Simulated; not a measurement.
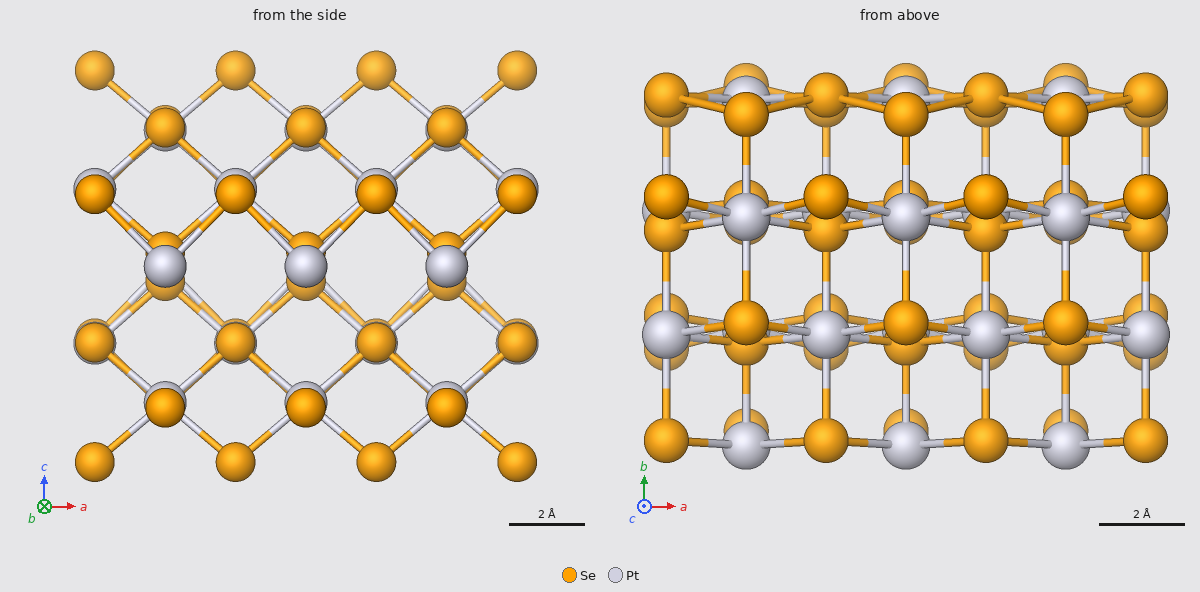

A ball-and-stick picture of a periodic slab, seen from the side and from above. The surface normal points up in side views; the vacuum is left out. 3×1 cells are drawn in the plane, with atoms at the edges repeated.

The cell holds 5 Pt, 12 Se. The slab was cut from bulk PtSe2 (P-3m1).

**Give the termination of both faces.**

The top face ends in Se, the bottom face in Se. The two faces are alike.

**How thick is it?**

About 10 Å from the lowest to the highest atom.

**Give the Miller indices of the face.**

(1 0 2).

It derives from a structure based on an entry of the Crystallography Open Database, from which, or from its relaxed cell, a slab was cut. The atoms were relaxed in a fixed cell with DFT PBEsol, scalar-relativistic, plane waves, PAW.

Cost: the PBEsol relaxation behind this (17 atoms in its input) took 5.3 min of wall time on 4 threads of Intel Xeon 6975P-C (Granite Rapids), with a peak memory of 3.5 GiB. The host was shared with other jobs. The program was a development build.
